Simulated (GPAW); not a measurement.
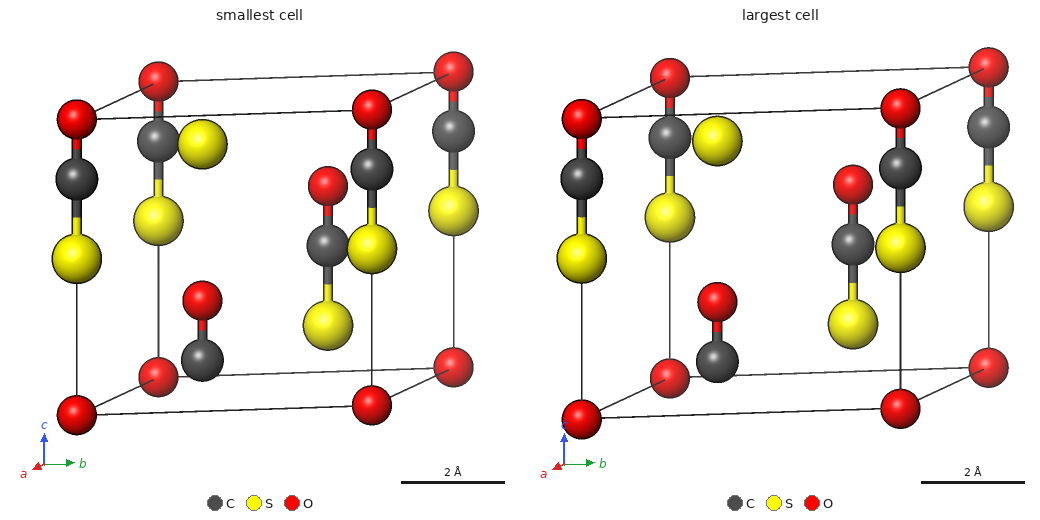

CSO, space group R3m (No. 160), relaxed (cell and atoms, zero pressure) with five choices of dispersion term on top of PBEsol; the smallest and the largest of the relaxed conventional cells are drawn to one scale (sticks follow a distance rule). The start was a structure listed in the Materials Project. It needn't be the stable form of this composition.

Alike in all runs: GPAW 26.7.0; functional PBEsol; potentials PAW data sets generated in the run's folder for this functional; cutoff 800 eV; k mesh 5 × 5 × 5 on the run's cell of 3 atoms; occupations fermi-dirac, width 0.05 eV; no spin polarisation; no spin-orbit coupling.

| level | volume (Å³/atom) | a (Å) | c (Å) | gap (eV) |
| --- | --- | --- | --- | --- |
| none | 23.17 | 6.396 | 5.887 | 4.83 |
| D3 | ? | ? | ? | ? |
| D4 | 20.09 | 6.005 | 5.790 | 4.59 |
| D3(BJ) | 19.58 | 5.943 | 5.761 | 4.54 |
| D3(BJ)-ATM | 19.82 | 5.971 | 5.776 | 4.56 |

### What does D3 give?

Volume 19.56 Å³/atom; a 5.922 Å; c 5.795 Å; gap 4.55 eV. That is the smallest volume of all.

### Order the levels by the relaxed volume, smallest first.

D3 (19.56 Å³/atom), D3(BJ) (19.58 Å³/atom), D3(BJ)-ATM (19.82 Å³/atom), D4 (20.09 Å³/atom), none (23.17 Å³/atom). Rows within a few tenths of a per cent can't be told apart.

Gaps are the least found on the k-mesh, which misses some points of high symmetry; where the band edges lie there, the true gap is smaller, at times by an eV.

Caveat: later steps reuse the first step's grids; the relaxed volumes lie -23 to -9 % from the starting cell; semilocal functionals give gaps below the measured ones.

Time and hardware: 5 timed runs behind this (inputs of 3 atoms) took 5.3 to 8.2 min of wall time each (median 6.3 min), on one thread of Intel Xeon Platinum 8259CL (Skylake/Cascade Lake). Among them: PBEsol cell relaxation, 5.3 min; PBEsol+D3(BJ) cell relaxation, 6.2 min; PBEsol+D3 cell relaxation, 6.3 min; PBEsol+D4 cell relaxation, 7.4 min. Each time covers all that its run computed. The hosts were shared with other jobs.
